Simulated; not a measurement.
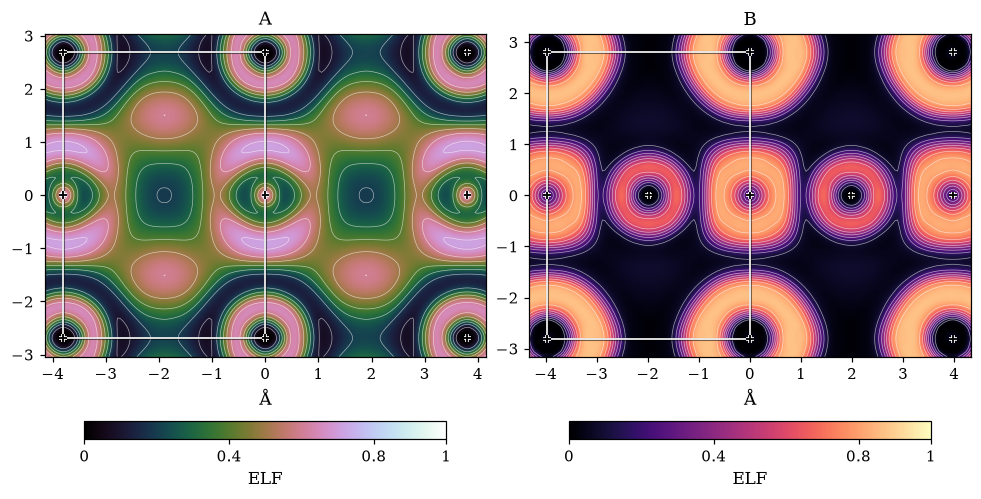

The electron localisation function of 2 systems, each on a plane through atoms (crosses mark nuclei in the plane).

Theory: DFT PBEsol, scalar-relativistic, plane waves, PAW.

System 1: TiSi3, the (110) plane of the conventional cell. Space group Pm-3m; a cell that goes back to a database of computed crystals (as listed there, or changed since), not necessarily the ambient phase; computed without spin polarisation.

```cif
data_structure
_symmetry_space_group_name_H-M 'P 1'
_symmetry_Int_Tables_number 1
_cell_length_a 3.8020
_cell_length_b 3.8020
_cell_length_c 3.8020
_cell_angle_alpha 90.000
_cell_angle_beta 90.000
_cell_angle_gamma 90.000
_cell_volume 54.96
loop_
_atom_site_label
_atom_site_type_symbol
_atom_site_fract_x
_atom_site_fract_y
_atom_site_fract_z
_atom_site_occupancy
Ti1 Ti 0.00000 0.00000 0.00000 1
Si1 Si 0.50000 0.50000 0.00000 1
Si2 Si 0.50000 0.00000 0.50000 1
Si3 Si 0.00000 0.50000 0.50000 1
```

System 2: BaTiO3, the (11̄0) plane of the conventional cell. Space group Pm-3m; a cell that goes back to a database of computed crystals (as listed there, or changed since), not necessarily the ambient phase; computed without spin polarisation.

```
CELL_PARAMETERS angstrom
3.96987 0.00000 0.00000
0.00000 3.96987 0.00000
0.00000 0.00000 3.96987
ATOMIC_POSITIONS crystal
Ba 0.50000 0.50000 0.50000
Ti 0.00000 0.00000 0.00000
O 0.50000 0.00000 0.00000
O 0.00000 0.50000 0.00000
O 0.00000 0.00000 0.50000
```

Which map belongs to which system?

Answer. Panel A is system 1, TiSi3: the plane holds Ti and Si. Ti–Si (2.69 Å): the ELF peaks at about 0.70 in the valence shell of Si, 0.9 Å from its nucleus, and is about 0.35 at the midpoint. Panel B is system 2, BaTiO3: the plane holds Ba, Ti and O. Ti–O (1.98 Å): the ELF peaks at about 0.80 in the valence shell of O, 0.6 Å from its nucleus, and is about 0.20 at the midpoint: no shared electron pair shows on this line.

Time and hardware: of two timed runs behind this (PBEsol cell relaxation; inputs of 4 to 5 atoms), the shorter needed 11 s of wall time and the longer 28 s, on one thread of Intel Xeon 6975P-C (Granite Rapids) or Intel Xeon Platinum 8488C (Sapphire Rapids). Launch command: `dft run input.yaml --threads 1 --pin off --max-ram 2560MiB --backend cpu --events-out ev --progress --plain --runs-dir out`. The hosts were shared, so the times are rough. The program was a development build.
